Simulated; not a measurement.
**YZn: densities and their changes**

Space group Pm-3m.

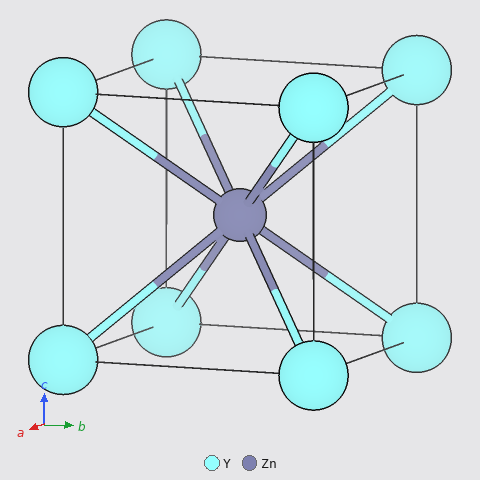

The conventional cell.

```
CELL_PARAMETERS angstrom
3.56000 0.00000 0.00000
0.00000 3.56000 0.00000
0.00000 0.00000 3.56000
ATOMIC_POSITIONS crystal
Y 0.00000 0.00000 0.00000
Zn 0.50000 0.50000 0.50000
```

Level of theory: DFT PBE, scalar-relativistic, plane waves, PAW.

Core electrons are frozen (PAW), so the maps are meaningful between the atoms, not at the nuclei.

## 1. Bonding charge

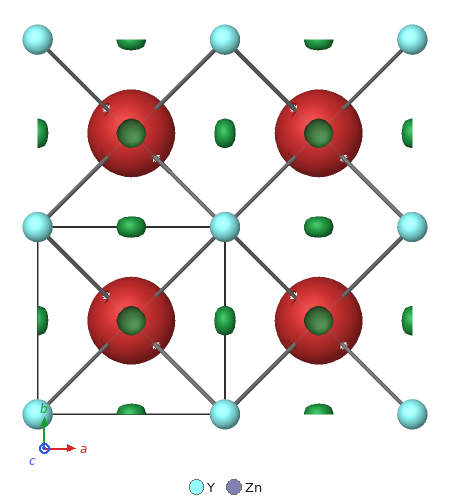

Bonding charge density, ρ(crystal) − Σ ρ(neutral atoms): green surfaces at +0.03 and red ones at −0.03 e/Å³, in the conventional cell, repeated, seen along the c axis (the regions close to the nuclei are left out). Cores are masked to 1.0 Å (Y) and 0.8 Å (Zn).

What does the deformation density say about the bonding?

Answer. Y–Zn (3.08 Å): Δρ is +0.008 e/Å³ at the midpoint.
- Y–Y (3.56 Å): Δρ is −0.014 e/Å³ at the midpoint.
- Over the whole cell, outside the masked cores, the largest gain, 0.03 e/Å³, lies 1.8 Å from a zinc nucleus, and the largest loss lies at the edge of the masked cores of Y and Zn.
- The rearranged charge, half the integral of |Δρ|, is about 0.16 e an atom.

## 2. Change of volume

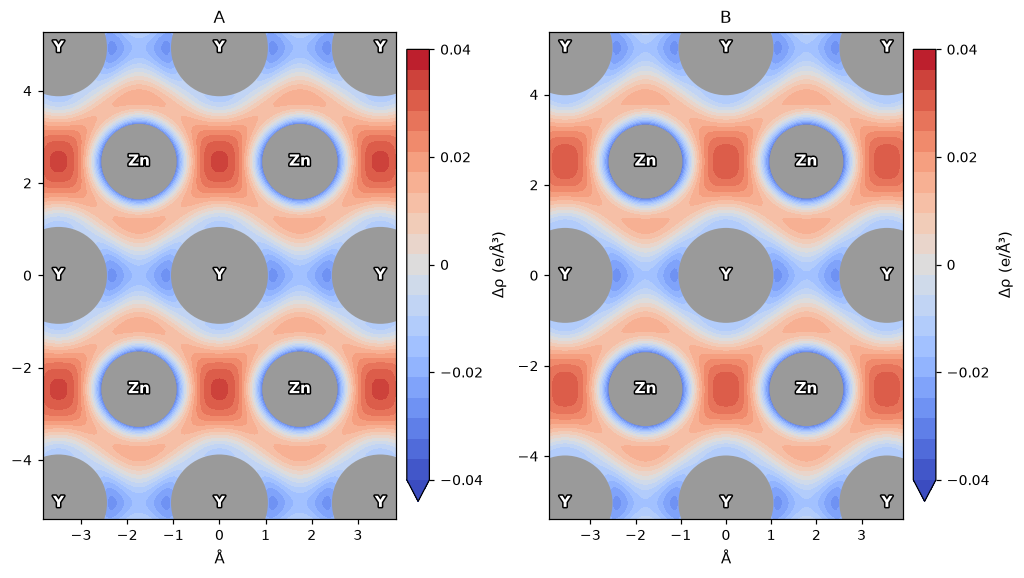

YZn: deformation density on the (110) plane of the conventional cell at two volumes, with the same fractional coordinates and one colour scale. Grey discs cover the cores. Panel A has 94 % of the volume of panel B.

What changes between the database cell and the scaled one?

Answer. From B to A, Y–Zn goes from 3.08 to 3.02 Å, and Δρ at its midpoint from +0.008 to +0.009 e/Å³. The pressure is 1.1 GPa in B and 5.5 GPa in A. The rearranged charge is 0.16 e an atom in B and 0.16 e in A.

## 3. Moving an atom

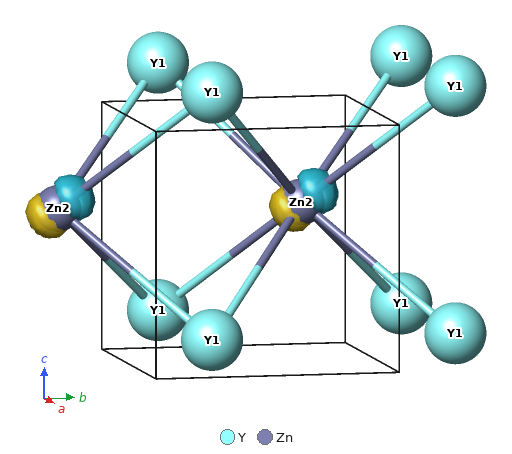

YZn: one atom of the 2-atom cell (and its periodic copies) was moved a little. Density after less density before, yellow at +3 and cyan at −3 e/Å³, seen slightly off an axis; cell a = 3.56 Å, b = 3.56 Å, c = 3.56 Å, α = 90.00°, β = 90.00°, γ = 90.00°. The lobes lie largely inside the PAW sphere, where the density is a smoothed one.

Which atom moved, and which way?

Answer. Zn2 moved towards the yellow lobe, down and to the left in the picture. In the run the shift was 0.10 Å roughly along [−1 −2 −2] in the axes of the cell drawn.

What restoring force does the calculation give for this move?

Answer. The force on it changes by 0.29 eV/Å along the move, against it: a stiffness of about 2.9 eV/Å² for this sublattice shift.

## 4. Putting it together

The two pressures give a mean stiffness −ΔP/Δln V of about 72 GPa over this range, with the atoms held at their fractional positions.

Run times: 15 s (base cell), 16 s (scaled cell) and 57 s (moved atom), on 1 thread of Arm Neoverse N1 (shared host).
